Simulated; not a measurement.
**Geometry relaxation of WS$_{2}$ (part 2 of 2)**

The same run, continued: WS$_{2}$ (slab, 6 atoms in the cell); DFT PBE+D3(BJ), scalar-relativistic, plane waves, PAW, no spin polarisation; cutoff 420 eV, 12×12×1 k-mesh, Gaussian smearing of 0.02 eV. The structure derives from an entry of the Crystallography Open Database.

Geometry of the input (Å; fractional positions):
```
3.1538  0.0000  0.0000
-1.5769  2.7313  0.0000
0.0000  0.0000  44.4429
S  0.3333  0.6667  0.3963
W  0.6667  0.3333  0.4317
S  0.3333  0.6667  0.4671
S  0.6667  0.3333  0.5329
W  0.3333  0.6667  0.5683
S  0.6667  0.3333  0.6037
```

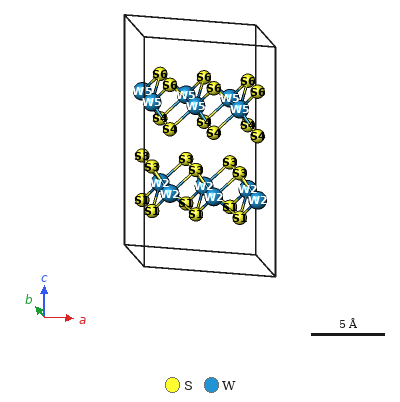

**Figure 1.** The geometry at step 2 of the log (ball-and-stick view of the 3 × 2 repeat of the cell, with the vacuum cut short, seen slightly off an axis; atoms are numbered from 1 in the order of the input).

Log, continued:
```
SCF iter   1: F=—  HF=-24385.003923 eV  |F-HF|=—  |Δ(HF+E_count)|=         —  Δρ=2.65e-5  dr2=2.17e-6  ethr=4.14e-9  ⟨swp⟩=4.8  Hψ=4541  notcnv=0
preconditioner: auto → Resta (q_TF=auto, 1.955 Å⁻¹)  ε∞=2.8  [insulator: Δε(μ)=1.354 eV  Ē_g=8.428 eV  σ=0.020 eV  W_gap=1.00  n_scr=26 (ndim 8)  ℏωp=11.4 eV  f_vac=0.710  D(μ)=0.00/eV (n_scr^D=0)  ε∞_Penn≈2.8  vacuum switching on, ρ_ref=5.2e-3 e/Å³]
SCF iter   2: F=—  HF=-24385.004010 eV  |F-HF|=—  |Δ(HF+E_count)|=   8.66e-5  Δρ=1.23e-5  dr2=1.41e-6  ethr=4.14e-9  ⟨swp⟩=2.1  Hψ=786  notcnv=0
SCF iter   3: F=—  HF=-24385.004010 eV  |F-HF|=—  |Δ(HF+E_count)|=   7.86e-8  Δρ=9.51e-6  dr2=6.10e-7  ethr=2.72e-9  ⟨swp⟩=2.6  Hψ=804  notcnv=0
SCF iter   4: F=—  HF=-24385.004010 eV  |F-HF|=—  |Δ(HF+E_count)|=   3.08e-8  Δρ=2.40e-6  dr2=3.28e-8  ethr=1.17e-9  ⟨swp⟩=3.6  Hψ=1119  notcnv=0
SCF iter   5: F=—  HF=-24385.004010 eV  |F-HF|=—  |Δ(HF+E_count)|=   2.03e-9  Δρ=1.21e-6  dr2=4.04e-9  ethr=6.31e-11  ⟨swp⟩=3.5  Hψ=1290  notcnv=0
SCF iter   6: F=—  HF=-24385.004010 eV  |F-HF|=—  |Δ(HF+E_count)|=   2.82e-9  Δρ=8.71e-7  dr2=4.37e-9  ethr=5.01e-12  ⟨swp⟩=14.8  Hψ=6001  notcnv=0
SCF iter   7: F=-24385.004010 eV  HF=-24385.004010 eV  |F-HF|=9.50e-10  |Δ(HF+E_count)|=   1.18e-9  Δρ=4.35e-7  dr2=1.06e-9  ethr=5.01e-12  ⟨swp⟩=9.1  Hψ=4676  notcnv=0
SCF 4 converged in 7 iterations: F = -24385.004010 eV  dr2 = 1.06e-9
relax step   4: F+E_penalty+E_count = -24385.00400973 eV  Δ(F+E_penalty+E_count) = -4.440e-6 eV  max|allowed force component| = 2.080e-3 eV/Å  Δτ_max = 0.0006 Å  P = -0.004 N/m  Ω = 383.588 Å³  energy of the carried Pulay correction = -3.811e-5 eV  fix = [c, alpha, beta]  reactions: c -0.000 N/m  (7 SCF iters, dr2 threshold 2.61e-9 eV, accepted)
Initial wavefunctions: pseudopotential atomic-orbital guess (no wavefunctions were taken with the density)
iter 1 solved again at ethr=1.13e-7 eV; its pass at ethr=3.10e-3 eV (dr2=5.90e-5 eV) is discarded
SCF iter   1: F=—  HF=-24385.004031 eV  |F-HF|=—  |Δ(HF+E_count)|=         —  Δρ=1.05e-5  dr2=1.30e-8  ethr=1.13e-7  ⟨swp⟩=7.1  Hψ=7986  notcnv=0
eigensolver tolerance schedule: the retry pair's looser diagonalisation over-reported the residual by 4553.24 of it (diagonalisation noise at 0.20 of the residual, at the tolerance the schedule requests for it); recorded, not acted on — ethr = c·dr2/N_el stays at c = 1.0e-1
SCF iter   2: F=—  HF=-24385.003987 eV  |F-HF|=—  |Δ(HF+E_count)|=   4.47e-5  Δρ=5.26e-6  dr2=5.67e-9  ethr=2.49e-11  ⟨swp⟩=6.6  Hψ=2633  notcnv=0
SCF iter   3: F=—  HF=-24385.004028 eV  |F-HF|=—  |Δ(HF+E_count)|=   4.12e-5  Δρ=2.24e-6  dr2=2.44e-9  ethr=1.09e-11  ⟨swp⟩=3.7  Hψ=1144  notcnv=0
SCF iter   4: F=—  HF=-24385.004045 eV  |F-HF|=—  |Δ(HF+E_count)|=   1.72e-5  Δρ=3.62e-7  dr2=8.84e-10  ethr=4.69e-12  ⟨swp⟩=4.5  Hψ=1518  notcnv=0
SCF iter   5: F=—  HF=-24385.004046 eV  |F-HF|=—  |Δ(HF+E_count)|=   8.68e-7  Δρ=1.31e-7  dr2=1.13e-10  ethr=1.70e-12  ⟨swp⟩=3.2  Hψ=1001  notcnv=0
SCF iter   6: F=—  HF=-24385.004046 eV  |F-HF|=—  |Δ(HF+E_count)|=   1.36e-7  Δρ=6.75e-8  dr2=2.76e-11  ethr=1.00e-12  ⟨swp⟩=1.8  Hψ=736  notcnv=0
SCF iter   7: F=—  HF=-24385.004046 eV  |F-HF|=—  |Δ(HF+E_count)|=   8.85e-8  Δρ=1.47e-8  dr2=3.64e-12  ethr=1.00e-12  ⟨swp⟩=1.9  Hψ=759  notcnv=0
SCF iter   8: F=—  HF=-24385.004046 eV  |F-HF|=—  |Δ(HF+E_count)|=   1.99e-9  Δρ=1.74e-8  dr2=2.77e-12  ethr=1.00e-12  ⟨swp⟩=12.0  Hψ=4470  notcnv=0
SCF iter   9: F=-24385.004046 eV  HF=-24385.004046 eV  |F-HF|=4.73e-11  |Δ(HF+E_count)|=  1.42e-10  Δρ=8.52e-9  dr2=9.85e-13  ethr=1.00e-12  ⟨swp⟩=8.1  Hψ=3335  notcnv=0
SCF 5 converged in 9 iterations: F = -24385.004046 eV  dr2 = 9.85e-13
relax step   5: F+E_penalty+E_count = -24385.00404623 eV  Δ(F+E_penalty+E_count) = -3.650e-5 eV  max|allowed force component| = 2.071e-3 eV/Å  Δτ_max = 0.0000 Å  P = -0.004 N/m  Ω = 383.588 Å³  fix = [c, alpha, beta]  reactions: c -0.000 N/m  stress off target by 4.38e-3 N/m on what of the cell is left free  SCF on the basis re-selected at this cell (its energy is not comparable with the rows above)  (9 SCF iters)
basis re-selected at this cell: Δ(F+E_penalty+E_count) = -3.650e-5 eV, ΔP = +0.000 N/m vs the last step (what re-selecting the basis moved, of the pressure what is left beyond the Pulay correction that the steps carried, after the strain that the cell walked since its last selection, with what the two solves' SCF thresholds leave and, on support functions, any second-order correction that the steps lacked; it is no measure of the basis error at this ecutwfc). This SCF's stress stands 4.38e-3 N/m from its target on what of the cell is left free (relax.cell.stress_2d_tol is 2.00e-2 N/m) and its largest allowed force component is 2.07e-3 eV/Å (relax.f_tol is 5.00e-3 eV/Å): within both
WARN: The output density's exchange-correlation potential varies sharply where the density is thin. Do not read a vacuum level from v_tot or v_xc, or from such a field of the output density. On a cell that repeats whose density bears no net charge and no dipole along the vacuum's axis use v_es (v_loc + v_h of the components); under efield.dipole_correction with no amplitude use v_es + v_field, which holds any external_charges[].barrier, or the levels of the report's work_function block, which leave it out; under a non-zero efield.amplitude the vacuum is tilted and has no level; on a cell that repeats and bears such a dipole with no correction it is tilted too, and efield.dipole_correction with no amplitude gives each side of its ramp a level where efield: is served; in a cell that repeats whose density bears a net charge (total_charge, or a fill off its count) it is curved and has none; of a slab under crystal.periodic whose density bears no net charge use v_es, which has a level on each side, short of where the two are joined; of another it falls or rises all the way out and has none; of a slab beside external_charges read slab_vacuum_level instead, which it has where they leave it neutral. The grid or the basis barely resolves most such structure, and the values can differ between equally converged runs; as a rule a tighter scf.convergence.dr2_threshold does not remove it. Where the density itself ripples (under the LDA too) a higher basis.ecutwfc lessens it. The files hold the spikes' plane waves up to the density's cutoff. Files: v_tot_of_output_density and the like, and their columns of v_z.tsv (output.write_potential); v_xc_of_output_density and the like, and their columns of v_comp_z.tsv (output.write_potential_components). Measured: with its Gaussian average of σ = 0.25 Å subtracted twice, the exchange-correlation potential is over 0.1 eV at 2 of the grid points where the equally averaged density (valence and model cores) is under 1e-3 e/Å³, and 0.114 eV at the most among them, at an averaged density of 7.7e-10 e/Å³. See output.write_potential in the manual, Limitations
SCF converged after 9 iterations
Free energy (F): -24385.004046 eV
Harris-Foulkes:  -24385.004046 eV  (|F-HF|=4.73e-11)
Internal energy: -24385.004046 eV  (E = F + TS)
E sigma→0 (E₀):  -24385.004046 eV
Fermi energy:    -4.590855 eV
--- Per-component energies (eV) ---
  E_band       = -1244.920883
  E_kinetic    = 1333.565959
  E_local      = -211491.327474  (includes V_loc(G=0)·N_el)
  E_nonlocal   = 114.698757
  E_hartree    = 104949.486431
  E_xc         = -924.721227
  E_vxc        = -830.608626  (∫ρ·V_xc dr)
  E_paw        = -19526.293426  (= ΣΔE_a)
  E_vpaw       = -270.222379  (= ΣTr[D̂ρ^β])
  E_aug_tail   = -0.000124  (compensation charges beyond the density's cutoff)
  E_ewald      = 101161.803398
  E_disp       = -2.216339  (pairwise vdW)
  E_smearing   = -0.000000  (= −TS)
  E_closure    = 0.000000  (closes the sum)
  Σ components = -24385.004046   (vs F -24385.004046, Δ=0.00e0)
--- Forces (eV/Å), atoms counted from 1 ---
  atom   1  S     -0.00000000    -0.00000000    -0.00207058
  atom   2  W      0.00000000     0.00000000     0.00076743
  atom   3  S     -0.00000000     0.00000000     0.00119768
  atom   4  S      0.00000000     0.00000000    -0.00119768
  atom   5  W     -0.00000000    -0.00000000    -0.00076743
  atom   6  S      0.00000000     0.00000000     0.00207058
  max |Σ_I F_I| component: 9.25e-18 eV/Å
--- 2D stress c σ (N/m, compression-positive) ---
       -0.004380      -0.000000      -0.000000
       -0.000000      -0.004380       0.000000
       -0.000000       0.000000      -0.000000
  P = ½ c Tr σ = -0.0044 N/m
--- Band table (eV; the first three rows and the last of 19) ---
  k-point 0: bands = ["-79.6106", "-79.6106", "-43.9082", "-43.9082", "-43.7283", "-43.7283", "-43.7283", "-43.7283", "-20.6240", "-20.4810", "-19.0384", "-18.7856", "-12.4628", "-11.8642", "-8.5154", "-8.5154", "-8.5063", "-8.5063", "-8.4556", "-7.3024", "-7.2779", "-7.2779", "-7.2450", "-7.2450", "-6.0161", "-5.2675", "-2.7694", "-2.7694", "-2.7515", "-2.7515", "-2.6659", "-2.6659"]
  k-point 1: bands = ["-79.6093", "-79.6093", "-43.9037", "-43.9037", "-43.7533", "-43.7533", "-43.7341", "-43.7341", "-20.5064", "-20.3632", "-18.9900", "-18.7449", "-12.3235", "-11.7248", "-8.8240", "-8.8087", "-8.6839", "-8.4019", "-8.3889", "-7.9226", "-7.4649", "-7.4291", "-7.2030", "-6.8953", "-6.0346", "-5.4348", "-2.8998", "-2.8674", "-2.8549", "-2.7980", "-2.7941", "-2.6701"]
  k-point 2: bands = ["-79.6059", "-79.6059", "-43.8914", "-43.8914", "-43.8208", "-43.8208", "-43.7499", "-43.7499", "-20.1706", "-20.0282", "-18.8519", "-18.6296", "-11.9463", "-11.3548", "-9.5435", "-9.5042", "-9.1807", "-8.6603", "-8.0930", "-8.0656", "-7.8960", "-7.8579", "-7.2873", "-6.8879", "-6.1924", "-5.9503", "-3.4203", "-3.1255", "-3.0247", "-2.8830", "-2.8704", "-2.6400"]
  k-point 18: bands = ["-79.5893", "-79.5893", "-43.9984", "-43.9984", "-43.9632", "-43.9632", "-43.8321", "-43.8321", "-18.0215", "-18.0215", "-17.9442", "-17.9442", "-11.5902", "-11.4898", "-11.1381", "-11.1381", "-10.3095", "-10.1654", "-9.6775", "-9.6775", "-8.9923", "-8.9923", "-8.0861", "-8.0861", "-5.7605", "-5.6405", "-3.7617", "-3.7617", "-2.7670", "-2.0925", "-1.6636", "-1.6636"]
--- Relaxed structure (4 steps of the walk, 3 accepted, 1 SCFs on fresh bases) ---
  F+E_penalty+E_count = -24385.00404623 eV   max|allowed force component| = 2.071e-3 eV/Å   (the final SCF, on the basis selected at the relaxed cell)
  cell:  # Å, volume = 383.5882 Å³
    - [3.156937163896557, 2.8896236658801437e-11, -1.6531887612285717e-83]
    - [-1.5784685819733033, 2.7339877820711678, 3.931153237754349e-83]
    - [-2.329659573695333e-82, 5.0517201661698253e-82, 44.4429311974]
  atoms:
    - { symbol: S, position: [0.33333333333333326, 0.6666666666666667, 0.3960923609702031] }
    - { symbol: W, position: [0.6666666666666665, 0.33333333333333337, 0.4315609068498066] }
    - { symbol: S, position: [0.33333333333333326, 0.6666666666666667, 0.46698865086302177] }
    - { symbol: S, position: [0.6666666666666665, 0.33333333333333337, 0.5330113491369781] }
    - { symbol: W, position: [0.33333333333333326, 0.6666666666666667, 0.5684390931501934] }
    - { symbol: S, position: [0.6666666666666665, 0.33333333333333337, 0.6039076390297968] }
```

Trajectory as extended XYZ (Å, eV, eV/Å), 5 frames, from step=1 to step=5:
```
6
Lattice="3.1538 0.0000 0.0000 -1.5769 2.7313 0.0000 0.0000 0.0000 44.4429" Properties=species:S:1:pos:R:3:forces:R:3 step=1 energy=-24385.00367
S     0.0000    1.8208   17.6107    0.0000   0.0000  -0.0497
W     1.5769    0.9104   19.1856    0.0000   0.0000   0.0293
S     0.0000    1.8208   20.7606    0.0000   0.0000   0.0131
S     1.5769    0.9104   23.6824    0.0000   0.0000  -0.0131
W     0.0000    1.8208   25.2573    0.0000   0.0000  -0.0293
S     1.5769    0.9104   26.8322    0.0000   0.0000   0.0497
6
Lattice="3.1589 0.0000 0.0000 -1.5795 2.7357 0.0000 0.0000 0.0000 44.4429" Properties=species:S:1:pos:R:3:forces:R:3 step=2 energy=-24385.00352 accepted=F
S     0.0000    1.8238   17.5863    0.0000   0.0000   0.0012
W     1.5795    0.9119   19.1622    0.0000   0.0000  -0.0064
S     0.0000    1.8238   20.7355    0.0000   0.0000   0.0251
S     1.5795    0.9119   23.7074    0.0000   0.0000  -0.0251
W     0.0000    1.8238   25.2808    0.0000   0.0000   0.0064
S     1.5795    0.9119   26.8566    0.0000   0.0000  -0.0012
6
Lattice="3.1570 0.0000 0.0000 -1.5785 2.7341 0.0000 0.0000 0.0000 44.4429" Properties=species:S:1:pos:R:3:forces:R:3 step=3 energy=-24385.00400
S     0.0000    1.8227   17.6033    0.0000   0.0000  -0.0065
W     1.5785    0.9114   19.1794    0.0000   0.0000   0.0024
S     0.0000    1.8227   20.7537    0.0000   0.0000   0.0046
S     1.5785    0.9114   23.6892    0.0000   0.0000  -0.0046
W     0.0000    1.8227   25.2635    0.0000   0.0000  -0.0024
S     1.5785    0.9114   26.8396    0.0000   0.0000   0.0065
6
Lattice="3.1569 0.0000 0.0000 -1.5785 2.7340 0.0000 0.0000 0.0000 44.4429" Properties=species:S:1:pos:R:3:forces:R:3 step=4 energy=-24385.00401
S     0.0000    1.8227   17.6035    0.0000   0.0000  -0.0021
W     1.5785    0.9113   19.1798    0.0000   0.0000   0.0008
S     0.0000    1.8227   20.7543    0.0000   0.0000   0.0012
S     1.5785    0.9113   23.6886    0.0000   0.0000  -0.0012
W     0.0000    1.8227   25.2631    0.0000   0.0000  -0.0008
S     1.5785    0.9113   26.8394    0.0000   0.0000   0.0021
6
Lattice="3.1569 0.0000 0.0000 -1.5785 2.7340 0.0000 0.0000 0.0000 44.4429" Properties=species:S:1:pos:R:3:forces:R:3 step=5 energy=-24385.00405
S     0.0000    1.8227   17.6035    0.0000   0.0000  -0.0021
W     1.5785    0.9113   19.1798    0.0000   0.0000   0.0008
S     0.0000    1.8227   20.7543    0.0000   0.0000   0.0012
S     1.5785    0.9113   23.6886    0.0000   0.0000  -0.0012
W     0.0000    1.8227   25.2631    0.0000   0.0000  -0.0008
S     1.5785    0.9113   26.8394    0.0000   0.0000   0.0021
```

Summary:

```json
{"quantity": "outcome", "value": "converged"}
{"quantity": "electrons treated", "value": "52"}
{"quantity": "free energy", "value": "−24385.0040 eV"}
{"quantity": "vacuum level above the Fermi level, top face", "value": "4.59 eV"}
{"quantity": "vacuum level above the Fermi level, bottom face", "value": "4.59 eV"}
{"quantity": "Fermi energy", "value": "−4.591 eV"}
{"quantity": "gap on the k-point mesh", "value": "1.35 eV"}
{"quantity": "final volume", "value": "383.59 Å³"}
{"quantity": "vacuum level above the Fermi level (upper face)", "value": "4.59 eV"}
{"quantity": "largest force (length of the vector) at the end", "value": "0.002 eV/Å"}
{"quantity": "hardware", "value": "1 thread of Arm Neoverse V1, 24 GiB of memory available, shared host"}
{"quantity": "wall time", "value": "1.9 min"}
{"quantity": "peak memory", "value": "0.63 GiB"}
```

Notes:

Warnings of the run: the exchange-correlation potential is rough where the density is thin. Spin–orbit coupling is left out, which matters for W.
